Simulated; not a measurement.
**Run report: InSb, single-point calculation**

The run: single-point calculation of InSb (slab, 12 atoms in the cell). Method and program: DFT PBE+D3(BJ), scalar-relativistic, plane waves, PAW, no spin polarisation.

The structure derives from an entry of the Crystallography Open Database. It belongs to a series of runs on one base structure; here: the slab at its places in the relaxed adsorbed structure. Figures and captions count atoms from 1; the log counts them from 0 in places.

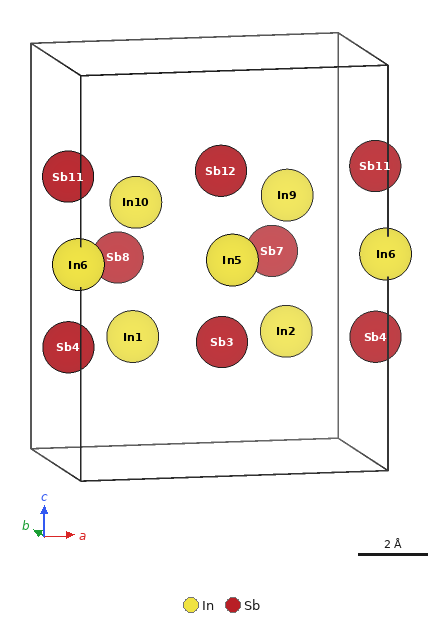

**Figure 1.** The input geometry (spheres-only view of the cell of the calculation, with the vacuum cut short, seen slightly off an axis; atoms are numbered from 1 in the order of the input).

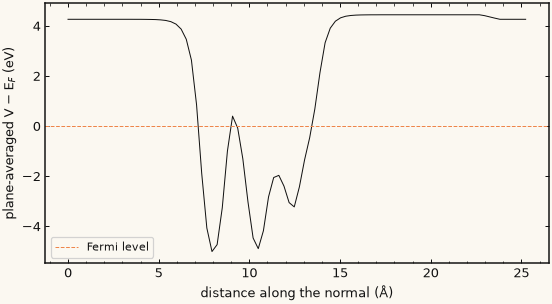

**Figure 2.** Plane average of the electrostatic potential energy of an electron across the cell, from the Fermi level. The vacuum level lies 4.45 eV above the Fermi level on the upper side and 4.27 eV on the lower.

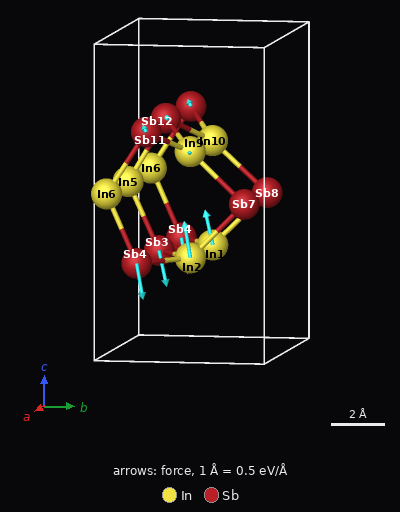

**Figure 3.** Forces on the atoms as teal arrows (ball-and-stick view of the cell of the calculation, with the vacuum cut short, seen slightly off an axis; atoms are numbered from 1 in the order of the input); the smallest are left out. The largest act on In2 (0.72 eV/Å); Sb3, Sb4 (0.71 eV/Å); In1 (0.69 eV/Å). The geometry is not a stationary point of this energy.

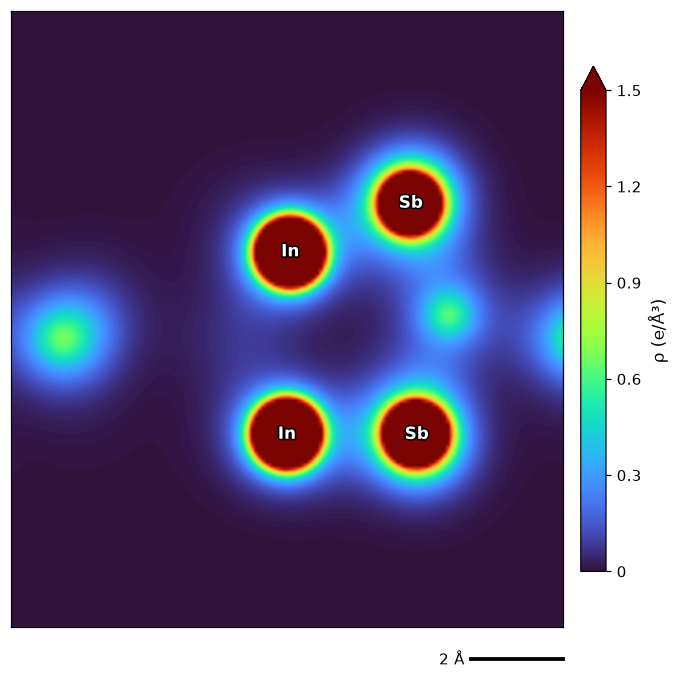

**Figure 4.** Valence pseudo-density on the (110) plane of the calculation cell, a cut from vacuum to vacuum. The section cuts through In and Sb sites. In–Sb (2.83 Å): ρ at the midpoint is about 0.34 e/Å³. The density dies away to nearly zero in the vacuum. The plotted fields are those of the smooth pseudo-waves, so they aren't physical inside the PAW spheres.

The input and output of the run follow.

The input:
```yaml
crystal:
  lattice:
    - [9.2586444635, 0.0, 0.0]
    - [0.0, 6.5468502847, 0.0]
    - [0.0, 0.0, 25.5187222317]
  atoms:
    - { symbol: In, position: [0.25, 0.5, 0.3134953203] }
    - { symbol: In, position: [0.75, 0.5, 0.3134953203] }
    - { symbol: Sb, position: [0.5, 0.25, 0.3134953203] }
    - { symbol: Sb, position: [0.0, 0.25, 0.3134953203] }
    - { symbol: In, position: [0.5047052903, 0.0694192393, 0.4156584997] }
    - { symbol: In, position: [0.004121829, 0.0739726172, 0.4164246014] }
    - { symbol: Sb, position: [0.7549511761, 0.8183208828, 0.3949852075] }
    - { symbol: Sb, position: [0.2533003656, 0.8210409905, 0.3934057034] }
    - { symbol: In, position: [0.7528425394, 0.4996039764, 0.4720097366] }
    - { symbol: In, position: [0.2604730731, 0.501801194, 0.4695780924] }
    - { symbol: Sb, position: [0.0086339982, 0.308577101, 0.5099598877] }
    - { symbol: Sb, position: [0.5035456325, 0.2914407214, 0.5112528291] }
basis:
  ecutwfc: 420
kpoints:
  mp_grid: { grid: [2, 3, 1] }
hamiltonian:
  xc: pbe
  dispersion: d3bj
scf:
  occupations: { method: gaussian, width: 0.1 }
output:
  forces: true
  eigenvalues: true
  write_density: true
  volumetric_format: npy
efield:
  axis: 3
  dipole_correction: true
  ramp_width: 0.04
```

Run as:
```bash
dft run input.yaml --threads 4 --pin off --max-ram 10240MiB --backend cpu --events-out ev --progress --plain --runs-dir out
```

Output:
```
Engine: dft, aarch64-unknown-linux-gnu
Pseudopotentials: kind: paw
Pseudopotential: In, paw, valence charge 13, recommended cutoff 420 eV (normal), In.paw
Pseudopotential: Sb, paw, valence charge 15, recommended cutoff 420 eV (normal), Sb.paw
Functional definition: PBE
  parameter kappa = 0.804
  parameter beta = 0.06672455060314922
  exchange = pbe_x(kappa = kappa, mu = beta*pi^2/3)
  correlation = pbe_c(beta = beta)
Crystal: 12 atoms, lattice volume = 1546.816 Å³
Basis set: ecut = 420 eV, 30151 PW (Γ), exchange–correlation on 128×90×360 points (8 copies of the dense FFT grid, shifted against one another)
Bands: 101, of which v1, the nominal top of the filled ones, is band 84 counted from 1 (83 counted from 0)
Symmetry: 1 space group operations
Space group: P1 (ITA 1), of the structure as read, at distance tolerance 1.2e-4 Å
k-points: 4 of 6 (time reversal used)
Non-local potential: In, projectors of the file, l = 0: 2, l = 1: 2, l = 2: 2, l = 3: 2
Non-local potential: Sb, projectors of the file, l = 0: 2, l = 1: 2, l = 2: 2, l = 3: 2
PAW form: soft (Blöchl's): semilocal exchange-correlation on the pseudo side does not see the compensation charge
PAW one-centre angular grid: In, 590 points (default); XC on 64 Gauss nodes
PAW one-centre angular grid: Sb, 590 points (default); XC on 64 Gauss nodes
Initial density: superposition of atomic densities (neutral atoms: chi_scale 0, normalization atom), corrected by the library's trained network
Initial wavefunctions: pseudopotential atomic-orbital guess
Functional: x = pbe(κ = 0.804, μ = 0.2195149727645171), c = pbe(β = 0.06672455060314922)
SCF iter   1: F=—  HF=-72494.397266 eV  |F-HF|=—  |Δ(HF+E_count)|=         —  Δρ=1.33e-3  dr2=1.18e-1  ethr=1.77e-3  p=-0.099 e·Å  D=-1.16e-2 V/Å  ΔV_dip=0.30 eV  dr2_dipole=3.57e-3  V_vac-E_F(+/−)=4.51/4.22 eV  ⟨swp⟩=8.0  Hψ=1703  notcnv=0  defer=1
efield: sawtooth ramp at fractional position 0.8924 (placed from the atoms, in the widest stretch of the axis that holds none; the zero of the levels goes with the place), width 0.0400; the density the first Hamiltonian is built on has a dipole p = -0.099 e·Å; the dipole correction subtracts the counter field D = -1.16e-2 V/Å, which shifts the + side's vacuum level by +0.30 eV against the − side's; the planar-averaged density in the ramp window peaks in size at 1.3e-7 e/Å³
preconditioner: auto → LDOS  [insulator: Δε(μ)=0.197 eV  Ē_g=12.532 eV  σ=0.100 eV  W_gap=0.83  n_scr=164 (ndim 8)  ℏωp=9.8 eV  f_vac=0.682  D(μ)=1.99/eV (n_scr^D=2)  ε∞_Penn≈1.6  β→1.0]
SCF iter   2: F=—  HF=-72494.394071 eV  |F-HF|=—  |Δ(HF+E_count)|=   3.20e-3  Δρ=1.27e-3  dr2=8.93e-2  ethr=7.02e-5  p=-0.038 e·Å  D=-4.41e-3 V/Å  ΔV_dip=0.11 eV  dr2_dipole=2.87e-3  V_vac-E_F(+/−)=4.47/4.36 eV  ⟨swp⟩=3.0  Hψ=788  notcnv=0  defer=34
SCF iter   3: F=—  HF=-72494.374110 eV  |F-HF|=—  |Δ(HF+E_count)|=   2.00e-2  Δρ=2.88e-4  dr2=3.11e-3  ethr=5.32e-5  p=-0.058 e·Å  D=-6.84e-3 V/Å  ΔV_dip=0.17 eV  dr2_dipole=3.10e-5  V_vac-E_F(+/−)=4.44/4.26 eV  ⟨swp⟩=2.0  Hψ=646  notcnv=0  defer=34
SCF iter   4: F=—  HF=-72494.373953 eV  |F-HF|=—  |Δ(HF+E_count)|=   1.57e-4  Δρ=1.16e-4  dr2=5.86e-4  ethr=1.85e-6  p=-0.062 e·Å  D=-7.23e-3 V/Å  ΔV_dip=0.18 eV  dr2_dipole=1.65e-5  V_vac-E_F(+/−)=4.46/4.27 eV  ⟨swp⟩=2.0  Hψ=659  notcnv=0  defer=34
SCF iter   5: F=—  HF=-72494.373883 eV  |F-HF|=—  |Δ(HF+E_count)|=   6.96e-5  Δρ=3.29e-5  dr2=3.23e-5  ethr=3.49e-7  p=-0.059 e·Å  D=-6.94e-3 V/Å  ΔV_dip=0.18 eV  dr2_dipole=3.52e-6  V_vac-E_F(+/−)=4.44/4.27 eV  ⟨swp⟩=2.0  Hψ=586  notcnv=0  defer=34
SCF iter   6: F=—  HF=-72494.373944 eV  |F-HF|=—  |Δ(HF+E_count)|=   6.09e-5  Δρ=1.24e-5  dr2=4.83e-6  ethr=1.93e-8  p=-0.060 e·Å  D=-7.06e-3 V/Å  ΔV_dip=0.18 eV  dr2_dipole=1.57e-7  V_vac-E_F(+/−)=4.45/4.27 eV  ⟨swp⟩=2.0  Hψ=673  notcnv=0  defer=31
SCF iter   7: F=—  HF=-72494.373947 eV  |F-HF|=—  |Δ(HF+E_count)|=   3.35e-6  Δρ=3.64e-6  dr2=3.78e-7  ethr=2.88e-9  p=-0.060 e·Å  D=-7.03e-3 V/Å  ΔV_dip=0.18 eV  dr2_dipole=3.92e-8  V_vac-E_F(+/−)=4.45/4.27 eV  ⟨swp⟩=2.0  Hψ=604  notcnv=0  defer=31
SCF iter   8: F=-72494.373948 eV  HF=-72494.373948 eV  |F-HF|=7.60e-8  |Δ(HF+E_count)|=   5.05e-7  Δρ=1.40e-6  dr2=5.07e-8  ethr=5.95e-11  p=-0.060 e·Å  D=-7.05e-3 V/Å  ΔV_dip=0.18 eV  dr2_dipole=7.42e-10  V_vac-E_F(+/−)=4.45/4.27 eV  ⟨swp⟩=17.8  Hψ=2171  notcnv=0
SCF 1 converged in 8 iterations: F = -72494.373948 eV  dr2 = 5.07e-8
  greatest PAW one-centre occupation: 0.996 electrons in one spin orbital (limit 2), on the Sb atom at site 2 (counted from 0), in its partial waves of l = 2
SCF converged after 8 iterations
Free energy (F): -72494.373948 eV
Harris-Foulkes:  -72494.373948 eV  (|F-HF|=7.60e-8)
Internal energy: -72494.362764 eV  (E = F + TS)
E sigma→0 (E₀):  -72494.368356 eV
Entropy (-TS):   -0.011183 eV (-0.932 meV/atom)
Fermi energy:    -1.249580 eV
Dipole field:    D = -0.007061 V/Å  (p = -0.060357 e·Å, saw-weighted, corrected)
Work function:   Φ+ = 4.4457 eV   Φ− = 4.2655 eV
Levels:          The Fermi level and band energies are counted from a zero that moves with the ramp; work functions are not
--- Per-component energies (eV) ---
  E_band       = -2987.312513
  E_kinetic    = 2687.762986
  E_local      = -117716.365085  (includes V_loc(G=0)·N_el)
  E_nonlocal   = 4373.663343
  E_hartree    = 56806.243763
  E_xc         = -2116.269925
  E_vxc        = -1163.838946  (∫ρ·V_xc dr)
  E_paw        = -52377.007793  (= ΣΔE_a)
  E_vpaw       = -4780.727961  (= ΣTr[D̂ρ^β])
  E_aug_tail   = 0.000145  (compensation charges beyond the density's cutoff)
  E_efield     = 0.000213  (sawtooth field / dipole correction)
  E_vefield    = -0.273690  (∫n·V_field dr)
  E_ewald      = 35850.059545
  E_disp       = -2.449956  (pairwise vdW)
  E_smearing   = -0.011183  (= −TS)
  E_closure    = -0.000000  (closes the sum)
  Σ components = -72494.373948   (vs F -72494.373948, Δ=0.00e0)
--- Forces (eV/Å), atoms counted from 1 ---
  atom   1  In    -0.00827383    -0.15200656     0.67295920
  atom   2  In     0.00687308    -0.12056569     0.70784721
  atom   3  Sb     0.00968368     0.15315775    -0.69476149
  atom   4  Sb     0.00750557     0.12669338    -0.69675572
  atom   5  In     0.00618711     0.02188556    -0.02721652
  atom   6  In    -0.01046219     0.01911183    -0.01944807
  atom   7  Sb    -0.01725371    -0.02640011    -0.01764250
  atom   8  Sb     0.02470366     0.01014807    -0.00140879
  atom   9  In     0.00168620    -0.02731425    -0.06525518
  atom  10  In    -0.04346126    -0.00748458    -0.02340481
  atom  11  Sb    -0.04020893    -0.07563757     0.13463815
  atom  12  Sb     0.06301999     0.07839589     0.03047411
  max |Σ_I F_I| component: 2.56e-5 eV/Å
--- Band table (eV) ---
  k-point 0: bands = ["-29.9133", "-29.9002", "-29.8968", "-29.8894", "-29.8846", "-29.8762", "-29.8693", "-29.8666", "-29.8574", "-29.8541", "-29.6276", "-29.6172", "-29.5976", "-29.5884", "-29.5762", "-29.5729", "-29.5591", "-29.5363", "-29.5353", "-29.5310", "-29.5223", "-29.5201", "-29.5189", "-29.5081", "-29.4527", "-29.4382", "-29.4359", "-29.4221", "-29.4147", "-29.3982", "-16.0216", "-16.0125", "-15.9830", "-15.9698", "-15.9679", "-15.9605", "-15.9413", "-15.9365", "-15.9323", "-15.9201", "-15.9128", "-15.9071", "-15.8904", "-15.8626", "-15.8515", "-15.8474", "-15.8426", "-15.8347", "-15.8281", "-15.8091", "-15.7551", "-15.7396", "-15.7263", "-15.7092", "-15.7065", "-15.6968", "-15.6770", "-15.6691", "-15.6675", "-15.6611", "-11.2638", "-10.3224", "-10.2692", "-9.9710", "-9.7917", "-9.6151", "-6.6158", "-6.5685", "-6.3334", "-6.2469", "-5.2934", "-4.4347", "-4.0177", "-3.4321", "-3.0358", "-2.9751", "-2.9524", "-2.8213", "-2.6321", "-2.4586", "-2.0970", "-2.0797", "-1.7657", "-1.3282", "-1.0153", "-0.8144", "-0.3874", "-0.0938", "0.3879", "0.5006", "0.7299", "0.9655", "1.1998", "1.3827", "1.4941", "1.9633", "2.2478", "2.3120", "2.6668", "2.8021", "2.8598"]
  k-point 1: bands = ["-29.9133", "-29.9002", "-29.8968", "-29.8894", "-29.8846", "-29.8762", "-29.8693", "-29.8666", "-29.8574", "-29.8541", "-29.6276", "-29.6172", "-29.5976", "-29.5884", "-29.5762", "-29.5729", "-29.5591", "-29.5363", "-29.5354", "-29.5310", "-29.5223", "-29.5201", "-29.5189", "-29.5081", "-29.4527", "-29.4382", "-29.4359", "-29.4221", "-29.4147", "-29.3982", "-16.0234", "-16.0100", "-15.9829", "-15.9698", "-15.9680", "-15.9602", "-15.9413", "-15.9362", "-15.9327", "-15.9198", "-15.9125", "-15.9071", "-15.8896", "-15.8605", "-15.8501", "-15.8471", "-15.8419", "-15.8335", "-15.8283", "-15.8089", "-15.7571", "-15.7441", "-15.7273", "-15.7116", "-15.7069", "-15.6985", "-15.6772", "-15.6688", "-15.6668", "-15.6608", "-11.0008", "-10.3600", "-10.2046", "-10.1883", "-9.9355", "-9.6026", "-6.7402", "-6.4937", "-6.3726", "-6.2183", "-5.6194", "-4.7179", "-3.4738", "-3.3872", "-3.3696", "-3.0272", "-2.9545", "-2.6703", "-2.2760", "-2.0846", "-2.0610", "-1.9481", "-1.8384", "-1.7739", "-1.1433", "-0.7503", "-0.1084", "0.1852", "0.3531", "0.5768", "0.8660", "0.9100", "1.1978", "1.3935", "1.7972", "2.2869", "2.6219", "2.6792", "2.8399", "2.8847", "3.2079"]
  k-point 2: bands = ["-29.9133", "-29.9002", "-29.8968", "-29.8894", "-29.8846", "-29.8762", "-29.8693", "-29.8666", "-29.8574", "-29.8541", "-29.6276", "-29.6172", "-29.5976", "-29.5884", "-29.5762", "-29.5729", "-29.5591", "-29.5363", "-29.5353", "-29.5310", "-29.5223", "-29.5201", "-29.5189", "-29.5081", "-29.4527", "-29.4382", "-29.4359", "-29.4221", "-29.4147", "-29.3982", "-16.0190", "-16.0148", "-15.9805", "-15.9715", "-15.9694", "-15.9612", "-15.9363", "-15.9358", "-15.9269", "-15.9215", "-15.9146", "-15.9132", "-15.8798", "-15.8731", "-15.8495", "-15.8453", "-15.8424", "-15.8362", "-15.8227", "-15.8183", "-15.7463", "-15.7447", "-15.7216", "-15.7188", "-15.7020", "-15.6995", "-15.6752", "-15.6713", "-15.6649", "-15.6637", "-10.9410", "-10.9134", "-10.0619", "-10.0179", "-9.7039", "-9.6908", "-6.6869", "-6.6695", "-5.8248", "-5.7667", "-4.9122", "-4.8897", "-3.9704", "-3.9436", "-3.2615", "-3.2336", "-2.9550", "-2.9422", "-2.9071", "-2.8832", "-2.2050", "-2.0937", "-1.9137", "-1.8865", "-0.6152", "-0.5979", "0.3427", "0.3872", "0.7270", "0.7685", "1.0342", "1.0724", "1.2477", "1.2954", "2.0419", "2.0607", "2.4289", "2.4653", "2.6775", "2.7184", "3.2577"]
  k-point 3: bands = ["-29.9133", "-29.9002", "-29.8968", "-29.8894", "-29.8846", "-29.8762", "-29.8693", "-29.8666", "-29.8574", "-29.8541", "-29.6276", "-29.6172", "-29.5976", "-29.5884", "-29.5762", "-29.5730", "-29.5591", "-29.5363", "-29.5353", "-29.5310", "-29.5223", "-29.5201", "-29.5189", "-29.5081", "-29.4527", "-29.4382", "-29.4359", "-29.4221", "-29.4147", "-29.3982", "-16.0188", "-16.0146", "-15.9805", "-15.9715", "-15.9693", "-15.9610", "-15.9365", "-15.9358", "-15.9268", "-15.9215", "-15.9144", "-15.9133", "-15.8789", "-15.8721", "-15.8473", "-15.8442", "-15.8405", "-15.8355", "-15.8227", "-15.8183", "-15.7490", "-15.7475", "-15.7238", "-15.7210", "-15.7032", "-15.7010", "-15.6751", "-15.6712", "-15.6644", "-15.6632", "-10.7074", "-10.6804", "-10.1351", "-10.0987", "-9.9532", "-9.9325", "-6.3809", "-6.3627", "-5.9088", "-5.8492", "-5.4983", "-5.4776", "-3.6083", "-3.5849", "-3.5597", "-3.5443", "-2.8680", "-2.8423", "-2.5450", "-2.5016", "-2.2518", "-2.2069", "-1.8236", "-1.7763", "-0.5149", "-0.5032", "0.2576", "0.2808", "0.6810", "0.7391", "1.1531", "1.1752", "1.8562", "1.8968", "2.3734", "2.3989", "2.5670", "2.6082", "2.8057", "2.8523", "3.1986"]
```

Summary:

| quantity | value |
| --- | --- |
| outcome | converged |
| electrons treated | 168 |
| free energy | −72494.3739 eV |
| vacuum level above the Fermi level, top face | 4.45 eV |
| vacuum level above the Fermi level, bottom face | 4.27 eV |
| Fermi energy | −1.250 eV |
| gap on the k-point mesh | 0.18 eV |
| work function (upper face) | 4.45 eV |
| largest force (length of the vector) | 0.718 eV/Å |
| hardware | 4 threads of Arm Neoverse V1, 24 GiB of memory available, shared host |
| wall time | 24 s (CPU time 69 s) |
| peak memory | 2.7 GiB |
